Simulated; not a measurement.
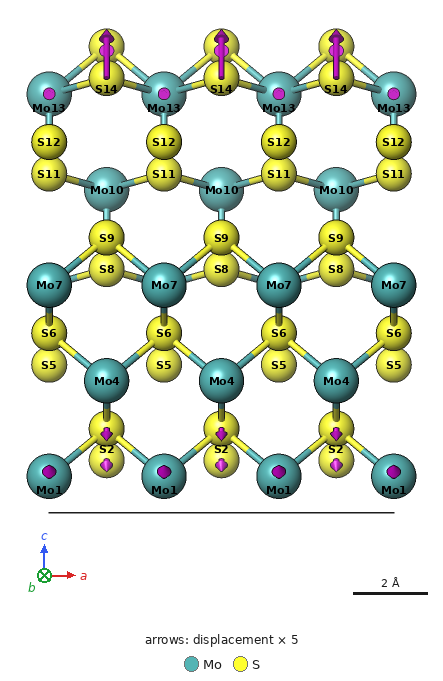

A relaxation of a slab of composition MoS2 (cut from the R3m phase). The starting structure is drawn; purple arrows show the displacements, 5 times their true length.

The picture is a ball-and-stick view of the 3 × 1 repeat of the cell, outlined in the plane, without the vacuum (origin shifted), seen along the b axis.

Case: (0 1 2) slab, atoms relaxed. The slab is the (0 1 2) face of MoS2.

These are results of DFT PBEsol, scalar-relativistic, plane waves, PAW, not measurements. Settings: plane-wave cutoff 420 eV; k-point mesh 8 × 4 × 1; occupations gaussian; smearing width 0.05 eV; no spin polarisation; dipole correction; atoms relaxed in a fixed cell; force threshold 0.02 eV/Å; at most 60 steps.

Question: What did the optimiser do to the structure, and how much energy did it gain?

Answer: After 6 geometry steps the energy has fallen by 0.171 eV per cell of the calculation. The largest force component goes from 1.6 to 0.013 eV/Å. An S atom moves most relative to the layer's centre: 0.34 Å at 37° to the normal (+c side). By element the largest moves are S 0.34 Å, Mo 0.11 Å. The lattice vectors keep their values. Near-neighbour distances that change, for instance: Mo–Mo 3.143 → 3.052 Å, Mo–S 2.392 → 2.348 Å, Mo–S 2.392 → 2.426 Å, Mo–S 2.392 → 2.371 Å. Among the angles between lasting bonds that change: S–Mo–S 135.4° → 141.8°, S–Mo–S 82.1° → 87.5°, S–Mo–S 135.4° → 130.6°. The run took 6.2 min on 2 threads of Intel(R) Xeon(R) Processor @ 2.70GHz, with other jobs on the host, peak memory 1.2 GiB.
